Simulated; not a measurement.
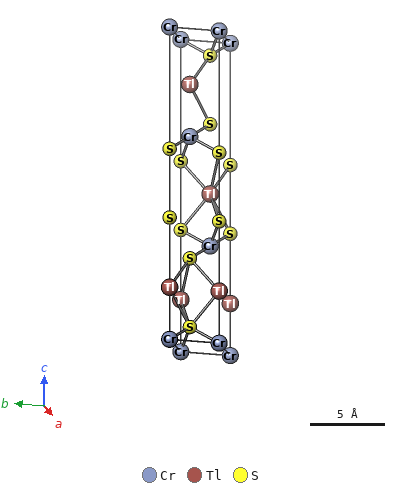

*The structure as given in the input (ball-and-stick view of the cell 3 times as large as that of the calculation, set on its symmetry axes, seen at an oblique angle).*

Single-point calculation of TlCrS2 (part 1 of 2)

The run: single-point calculation of TlCrS2 (R3m, 4 atoms in the cell). Method and program: DFT PBE+U+J, scalar-relativistic, plane waves, PAW, U = 8 eV, J = 0.9 eV on Cr atom 1 d, spin-polarised.

The structure derives from an entry of the Crystallography Open Database. It belongs to a series of runs on one base structure; here: random orbitals: random, high filling. Figures and captions count atoms from 1; the log counts them from 0 in places.

### What the program printed
```
Warning: crystal.symmetry: narrowed to the stabiliser of the occupation matrices — unitary ops 6 → 1; lowered by the specified shell (site 0, l: d); largest admitted image defect 4.4e-16, smallest excluded 4.6e-1 — at a splitting's scale: the group the occupation matrices' own texture admits
basis.fft_grid_basis auto: the FFT boxes are laid along the combinations [[1, -1, 0], [0, 1, 0], [0, -1, 1]] of the cell's own vectors, 3.538, 7.587 and 3.538 Å long. The dense box has 24×54×24 points. Along the cell's own vectors, as sized, it would have 54×54×54, 5.06 times as many. Of the 6 symmetry operations that the crystal satisfies within crystal.symmetry.tolerance (time reversal apart; of a slab, those that keep its plane) the dense box along the cell's own vectors carries 6, and the one as laid loses 4 of those. basis.fft_grid_basis: typed keeps the cell's own vectors: state it where this run's energies or levels are differenced outside the engine with another run's, or held beside a run that keeps those vectors. Those combinations have planes normal to reciprocal vector 3, as the cell's own vectors have. Each planar average written beside output.write_density, output.write_potential has a row for each plane of the box: 24. The volumetric files lie along those combinations, not along the cell's own vectors: a cube or XSF file states them, and fields.json those of NumPy files.
Cr: projections on atomic orbitals take those of the free atom [Ne] 3s2 3p6 3d5 4s1, of charge +0.00 (hamiltonian.pseudopotentials.projection_atoms); the dataset's partial waves leave at most 7.0e-7 of an orbital's norm unspanned inside its sphere
Tl: projections on atomic orbitals take those of the free atom [Xe 4f14] 5d10 6s2 6p1, of charge +0.00 (hamiltonian.pseudopotentials.projection_atoms); the dataset's partial waves leave at most 3.0e-5 of an orbital's norm unspanned inside its sphere
S: projections on atomic orbitals take those of the free atom [Ne] 3s2 3p4, of charge +0.00 (hamiltonian.pseudopotentials.projection_atoms); the dataset's partial waves leave at most 1.6e-7 of an orbital's norm unspanned inside its sphere
Engine: dft, aarch64-unknown-linux-gnu
Pseudopotentials: kind: paw
Pseudopotential: Cr, paw, valence charge 14, recommended cutoff 420 eV (normal), Cr.paw
Pseudopotential: Tl, paw, valence charge 13, recommended cutoff 420 eV (normal), Tl.paw
Pseudopotential: S, paw, valence charge 6, recommended cutoff 420 eV (normal), S.paw
Functional definition: PBE
  parameter kappa = 0.804
  parameter beta = 0.06672455060314922
  exchange = pbe_x(kappa = kappa, mu = beta*pi^2/3)
  correlation = pbe_c(beta = beta)
Crystal: 4 atoms, lattice volume = 79.207 Å³
Basis set: ecut = 420 eV, 1531 PW (Γ), FFT grids on a1−a2, a2, −a2+a3, exchange–correlation on 48×108×48 points (8 copies of the dense FFT grid, shifted against one another)
Bands: 26, of which v1, the nominal top of the filled ones, is band 20 counted from 1 (19 counted from 0)
Symmetry: 1 space group operations
k-points: 112 of 216 (time reversal used)
Non-local potential: Cr, projectors of the file, l = 0: 3, l = 1: 2, l = 2: 3, l = 3: 1
Non-local potential: Tl, projectors of the file, l = 0: 2, l = 1: 2, l = 2: 2, l = 3: 1
Non-local potential: S, projectors of the file, l = 0: 2, l = 1: 2, l = 2: 2
PAW form: soft (Blöchl's): semilocal exchange-correlation on the pseudo side does not see the compensation charge
PAW one-centre angular grid: Cr, 590 points (default); XC on 64 Gauss nodes
PAW one-centre angular grid: Tl, 590 points (default); XC on 64 Gauss nodes
PAW one-centre angular grid: S, 110 points (default); XC on 64 Gauss nodes
Initial density: superposition of atomic densities (chi_scale 0.1, normalization cell, long waves kept (reshape's long-wave potential 0.33 eV rms))
Starting moments: Σ|m| = 3 μB on 1 of 4 sites
Initial wavefunctions: pseudopotential atomic-orbital guess
Functional: x = pbe(κ = 0.804, μ = 0.2195149727645171), c = pbe(β = 0.06672455060314922)
SCF iter   1: F=—  HF=-16623.497156 eV  |F-HF|=—  |Δ(HF+E_count)|=         —  Δρ=9.25e-2 (↑9.25e-2 ↓3.67e-2)  dr2=2.05e1  dr2_m=9.58e-1  M=2.283 μB ∫|m|=2.817 μB  β_m=0.30  ethr=3.10e-3  ⟨swp⟩=6.0  Hψ=24090  notcnv=0
preconditioner: auto → Kerker (q_TF=auto, 2.424 Å⁻¹)  [metal: Δε(μ)=0.008 eV  Ē_g=12.076 eV  σ=0.050 eV  W_gap=0.09  n_scr=22 (ndim 8)  ℏωp=23.2 eV  f_vac=0.000  D(μ)=2.59/eV (n_scr^D=22)]
spin=Collinear: Kerker preconditioning applied to the charge; magnetization (m = ρ↑ − ρ↓) channel mixes plain (no charge-response kernel on spin).
SCF iter   2: F=—  HF=-16621.095716 eV  |F-HF|=—  |Δ(HF+E_count)|=    2.40e0  Δρ=3.64e-2 (↑3.64e-2 ↓2.46e-2)  dr2=4.22e0  dr2_m=1.94e-1  M=2.833 μB ∫|m|=3.086 μB  β_m=1.00  ethr=3.10e-3  ⟨swp⟩=3.0  Hψ=13817  notcnv=0  defer=356
SCF iter   3: F=—  HF=-16620.699879 eV  |F-HF|=—  |Δ(HF+E_count)|=   3.96e-1  Δρ=2.80e-2 (↑2.80e-2 ↓1.22e-2)  dr2=4.82e-1  dr2_m=1.68e-1  M=3.008 μB ∫|m|=3.575 μB  β_m=1.00  ethr=3.10e-3  ⟨swp⟩=3.0  Hψ=11839  notcnv=0  defer=342
SCF iter   4: F=—  HF=-16620.644567 eV  |F-HF|=—  |Δ(HF+E_count)|=   5.53e-2  Δρ=1.36e-2 (↑1.36e-2 ↓6.64e-3)  dr2=6.54e-1  dr2_m=2.22e-2  M=2.987 μB ∫|m|=3.457 μB  β_m=0.30  ethr=1.24e-3  ⟨swp⟩=2.8  Hψ=12789  notcnv=0  defer=302
SCF iter   5: F=—  HF=-16620.665779 eV  |F-HF|=—  |Δ(HF+E_count)|=   2.12e-2  Δρ=1.83e-2 (↑1.83e-2 ↓4.84e-3)  dr2=4.62e-1  dr2_m=3.73e-2  M=3.009 μB ∫|m|=3.760 μB  β_m=1.00  ethr=1.24e-3  ⟨swp⟩=3.0  Hψ=9339  notcnv=0  defer=304
SCF iter   6: F=—  HF=-16620.630797 eV  |F-HF|=—  |Δ(HF+E_count)|=   3.50e-2  Δρ=4.48e-3 (↑3.30e-3 ↓4.48e-3)  dr2=5.04e-2  dr2_m=6.60e-4  M=3.000 μB ∫|m|=3.715 μB  β_m=0.30  ethr=1.19e-3  ⟨swp⟩=2.2  Hψ=8008  notcnv=0  defer=299
Mixer restart at iter 6: flushing history
SCF iter   7: F=—  HF=-16621.569072 eV  |F-HF|=—  |Δ(HF+E_count)|=         —  Δρ=2.19e-2 (↑2.19e-2 ↓3.22e-3)  dr2=7.08e-1  dr2_m=6.67e-2  M=3.011 μB ∫|m|=4.066 μB  β_m=1.00  ethr=1.29e-4  ⟨swp⟩=2.6  Hψ=9412  notcnv=0  defer=302
SCF iter   8: F=—  HF=-16622.454249 eV  |F-HF|=—  |Δ(HF+E_count)|=   8.85e-1  Δρ=2.04e-2 (↑2.04e-2 ↓5.08e-3)  dr2=7.95e-1  dr2_m=4.41e-2  M=3.014 μB ∫|m|=4.319 μB  β_m=1.00  ethr=1.29e-4  ⟨swp⟩=3.0  Hψ=12757  notcnv=0  defer=320
SCF iter   9: F=—  HF=-16623.267407 eV  |F-HF|=—  |Δ(HF+E_count)|=   8.13e-1  Δρ=2.19e-2 (↑2.19e-2 ↓8.63e-3)  dr2=1.16e0  dr2_m=3.31e-2  M=3.011 μB ∫|m|=4.492 μB  β_m=1.00  ethr=1.29e-4  ⟨swp⟩=2.5  Hψ=8729  notcnv=0  defer=321
SCF iter  10: F=—  HF=-16624.226216 eV  |F-HF|=—  |Δ(HF+E_count)|=   9.59e-1  Δρ=4.08e-2 (↑4.08e-2 ↓1.81e-2)  dr2=3.95e0  dr2_m=9.93e-2  M=3.076 μB ∫|m|=4.695 μB  β_m=1.00  ethr=1.29e-4  ⟨swp⟩=3.6  Hψ=13175  notcnv=0  defer=310
SCF iter  11: F=—  HF=-16624.351873 eV  |F-HF|=—  |Δ(HF+E_count)|=   1.26e-1  Δρ=3.07e-2 (↑3.07e-2 ↓1.77e-2)  dr2=2.79e0  dr2_m=3.36e-2  M=3.027 μB ∫|m|=4.751 μB  β_m=1.00  ethr=1.29e-4  ⟨swp⟩=2.7  Hψ=12466  notcnv=0  defer=307
SCF iter  12: F=—  HF=-16624.484159 eV  |F-HF|=—  |Δ(HF+E_count)|=   1.32e-1  Δρ=2.89e-2 (↑2.89e-2 ↓1.64e-2)  dr2=2.46e0  dr2_m=3.08e-2  M=3.015 μB ∫|m|=4.797 μB  β_m=1.00  ethr=1.29e-4  ⟨swp⟩=2.5  Hψ=8394  notcnv=0  defer=305
SCF iter  13: F=—  HF=-16625.332635 eV  |F-HF|=—  |Δ(HF+E_count)|=   8.48e-1  Δρ=5.11e-2 (↑5.11e-2 ↓2.63e-2)  dr2=6.77e0  dr2_m=1.22e-1  M=3.121 μB ∫|m|=4.887 μB  β_m=1.00  ethr=1.29e-4  ⟨swp⟩=3.8  Hψ=13212  notcnv=0  defer=299
SCF iter  14: F=—  HF=-16624.285643 eV  |F-HF|=—  |Δ(HF+E_count)|=    1.05e0  Δρ=1.32e-2 (↑9.91e-3 ↓1.32e-2)  dr2=5.50e-1  dr2_m=7.94e-3  M=3.009 μB ∫|m|=4.716 μB  β_m=0.30  ethr=1.29e-4  ⟨swp⟩=3.7  Hψ=15630  notcnv=0  defer=372
SCF iter  15: F=—  HF=-16624.332723 eV  |F-HF|=—  |Δ(HF+E_count)|=   4.71e-2  Δρ=1.09e-2 (↑8.52e-3 ↓1.09e-2)  dr2=3.72e-1  dr2_m=7.92e-3  M=3.009 μB ∫|m|=4.681 μB  β_m=0.30  ethr=1.29e-4  ⟨swp⟩=2.2  Hψ=7859  notcnv=0  defer=386
Mixer restart at iter 15: flushing history
spin-set hold released at iteration 15 (site moments contracting): the magnetisation degrees of freedom join the quasi-Newton model from the next iteration; the mixer history was flushed
SCF iter  16: F=—  HF=-16624.332184 eV  |F-HF|=—  |Δ(HF+E_count)|=   5.39e-4  Δρ=8.02e-3 (↑8.02e-3 ↓6.54e-3)  dr2=2.90e-2  dr2_m=3.13e-2  M=3.006 μB ∫|m|=4.550 μB  β_m=0.42  ethr=1.29e-4  ⟨swp⟩=2.7  Hψ=11226  notcnv=0  defer=386
SCF iter  17: F=—  HF=-16624.403004 eV  |F-HF|=—  |Δ(HF+E_count)|=   7.08e-2  Δρ=9.28e-3 (↑9.28e-3 ↓3.76e-3)  dr2=2.15e-2  dr2_m=2.81e-2  M=3.005 μB ∫|m|=4.462 μB  β_m=0.31  ethr=7.43e-5  ⟨swp⟩=2.0  Hψ=7390  notcnv=0  defer=385
SCF iter  18: F=—  HF=-16624.462890 eV  |F-HF|=—  |Δ(HF+E_count)|=   5.99e-2  Δρ=5.22e-3 (↑5.22e-3 ↓2.75e-3)  dr2=5.25e-3  dr2_m=1.04e-2  M=3.007 μB ∫|m|=4.389 μB  β_m=0.57  ethr=5.52e-5  ⟨swp⟩=2.5  Hψ=11367  notcnv=0  defer=398
SCF iter  19: F=—  HF=-16624.514324 eV  |F-HF|=—  |Δ(HF+E_count)|=   5.14e-2  Δρ=1.49e-3 (↑1.11e-3 ↓1.49e-3)  dr2=5.74e-4  dr2_m=9.59e-4  M=3.009 μB ∫|m|=4.221 μB  β_m=0.84  ethr=1.35e-5  ⟨swp⟩=2.9  Hψ=12901  notcnv=0  defer=403
SCF iter  20: F=—  HF=-16624.522873 eV  |F-HF|=—  |Δ(HF+E_count)|=   8.55e-3  Δρ=7.53e-4 (↑4.07e-4 ↓7.53e-4)  dr2=9.26e-4  dr2_m=7.09e-5  M=3.008 μB ∫|m|=4.107 μB  β_m=0.92  ethr=1.47e-6  ⟨swp⟩=2.6  Hψ=12208  notcnv=0  defer=396
SCF iter  21: F=—  HF=-16624.523736 eV  |F-HF|=—  |Δ(HF+E_count)|=   8.63e-4  Δρ=4.79e-4 (↑4.79e-4 ↓1.03e-4)  dr2=2.33e-4  dr2_m=3.51e-5  M=3.007 μB ∫|m|=4.057 μB  β_m=0.96  ethr=1.47e-6  ⟨swp⟩=2.1  Hψ=9999  notcnv=0  defer=395
SCF iter  22: F=—  HF=-16624.523807 eV  |F-HF|=—  |Δ(HF+E_count)|=   7.10e-5  Δρ=1.62e-4 (↑1.62e-4 ↓4.26e-5)  dr2=2.02e-5  dr2_m=6.49e-6  M=3.007 μB ∫|m|=4.048 μB  β_m=0.98  ethr=5.99e-7  ⟨swp⟩=2.1  Hψ=8230  notcnv=0  defer=392
SCF iter  23: F=—  HF=-16624.523835 eV  |F-HF|=—  |Δ(HF+E_count)|=   2.76e-5  Δρ=4.72e-5 (↑4.72e-5 ↓1.58e-5)  dr2=2.14e-6  dr2_m=4.80e-7  M=3.007 μB ∫|m|=4.041 μB  β_m=0.99  ethr=5.18e-8  ⟨swp⟩=2.0  Hψ=9950  notcnv=0  defer=392
SCF iter  24: F=—  HF=-16624.523842 eV  |F-HF|=—  |Δ(HF+E_count)|=   7.20e-6  Δρ=1.64e-5 (↑1.64e-5 ↓1.39e-5)  dr2=1.40e-7  dr2_m=1.27e-7  M=3.007 μB ∫|m|=4.041 μB  β_m=1.00  ethr=5.49e-9  ⟨swp⟩=2.1  Hψ=9822  notcnv=0  defer=392
SCF iter  25: F=—  HF=-16624.523843 eV  |F-HF|=—  |Δ(HF+E_count)|=   1.06e-6  Δρ=1.34e-5 (↑1.34e-5 ↓4.56e-6)  dr2=1.01e-7  dr2_m=4.98e-8  M=3.007 μB ∫|m|=4.042 μB  β_m=1.00  ethr=2.56e-10  ⟨swp⟩=13.3  Hψ=40645  notcnv=0
iter 26 met the thresholds in force, and the SCF goes on: an eigenvalue changes by 1.59 meV, over its tolerance of 0.50 meV (output.eigenvalues, Limitations)
SCF iter  26: F=-16624.523843 eV  HF=-16624.523843 eV  |F-HF|=2.65e-8  |Δ(HF+E_count)|=   4.94e-7  Δρ=8.30e-6 (↑8.30e-6 ↓1.52e-6)  dr2=7.53e-8  dr2_m=1.34e-8  M=3.007 μB ∫|m|=4.042 μB  β_m=1.00  ethr=2.56e-10  ⟨swp⟩=8.7  Hψ=35061  notcnv=0
SCF iter  27: F=-16624.523844 eV  HF=-16624.523844 eV  |F-HF|=3.85e-9  |Δ(HF+E_count)|=   9.20e-8  Δρ=3.33e-6 (↑3.33e-6 ↓9.76e-7)  dr2=1.03e-8  dr2_m=2.46e-9  M=3.007 μB ∫|m|=4.042 μB  ethr=1.93e-10  ⟨swp⟩=5.4  Hψ=31387  notcnv=0
WARN: hamiltonian.hubbard: on 1 of 2 specified blocks the occupation matrix of this SCF's result fails the test of the specified filling. At site 0 ↑ (sites count from 0 in the list of atoms of the cell that this SCF solves) the least filled combination of the orbitals specified full has occupation 0.550, and the fullest combination of the orbitals specified empty has occupation 0.987; the filling counts as kept where the first is at least 0.75 and exceeds the second by more than 0.25. The state of this SCF's result may not hold the specified filling, though these bounds can also misjudge a state that does. This warning does not say which state is lower in energy, or whether the specified filling is a self-consistent state at all; see hamiltonian.hubbard.sites[].starting_ns, Limitations, and scf.initial_density.shell_occupations in the input reference
SCF 1 converged in 27 iterations: F = -16624.523844 eV  dr2 = 1.03e-8
  greatest PAW one-centre occupation: 1.000 electrons in one spin orbital (limit 2), on the Cr atom at site 0 (counted from 0), in its partial waves of l = 0
```

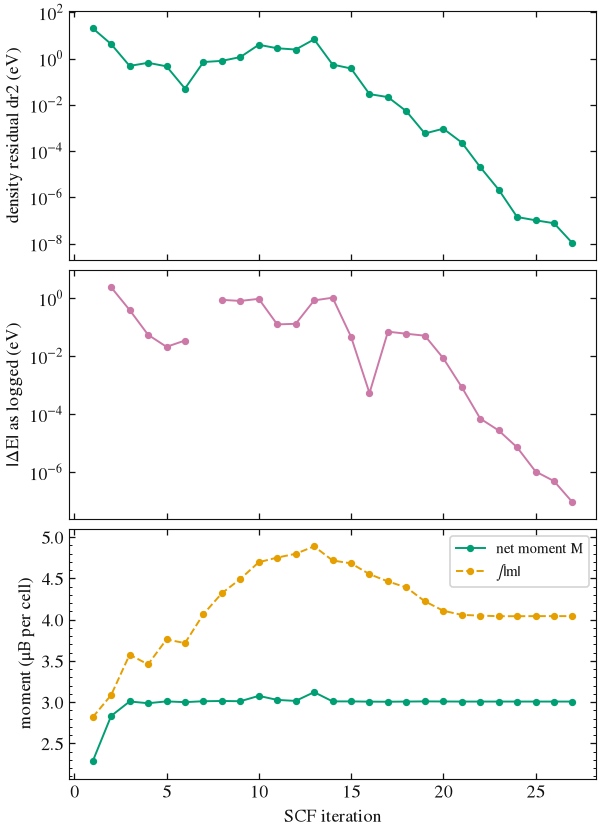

*Convergence of the self-consistent field: density residual dr2, size of the energy change and magnetic moment against the SCF iteration.*

The residual falls unevenly and jumps up by a factor of two or more 3 times on the way down. The net moment goes from 2.3 to 3.0 μB per cell.

```
SCF converged after 27 iterations
an eigenvalue changed by more than its tolerance at an iteration that met the thresholds in force, so the SCF went on 1 time: the last check found none over its tolerance
Magnetization: 3.0067 μB (21.0034 up, 17.9966 down)
Absolute magnetization: 4.0415 μB (∫|ρ↑−ρ↓|, with the PAW one-centre terms)
Spin contamination: 0.2456 ħ² per cell (⟨S²⟩ above its minimum at these occupations)
Per-site moments (μB) at R_I (Å): [(3.0688407232721278, 0.9861578359242855), (-0.01933793292812421, 1.3033203272910479), (-0.18717138539434938, 0.9861578359242855), (-0.18368211702452977, 0.9861578359242855)]
Free energy (F): -16624.523844 eV
Harris-Foulkes:  -16624.523844 eV  (|F-HF|=3.85e-9)
Internal energy: -16624.523544 eV  (E = F + TS)
E sigma→0 (E₀):  -16624.523694 eV
Entropy (-TS):   -0.000299 eV (-0.075 meV/atom)
Fermi energy:    9.907357 eV
```

The run behind this (4 atoms in its input) took 94 s on 2 threads of Arm Neoverse V1, with a peak memory of 0.69 GiB. Launch command: `dft run input.yaml --threads 2 --pin off --max-ram 3072MiB --backend cpu --events-out ev --progress --plain --runs-dir out`. The host was shared with other jobs. The program was a development build.
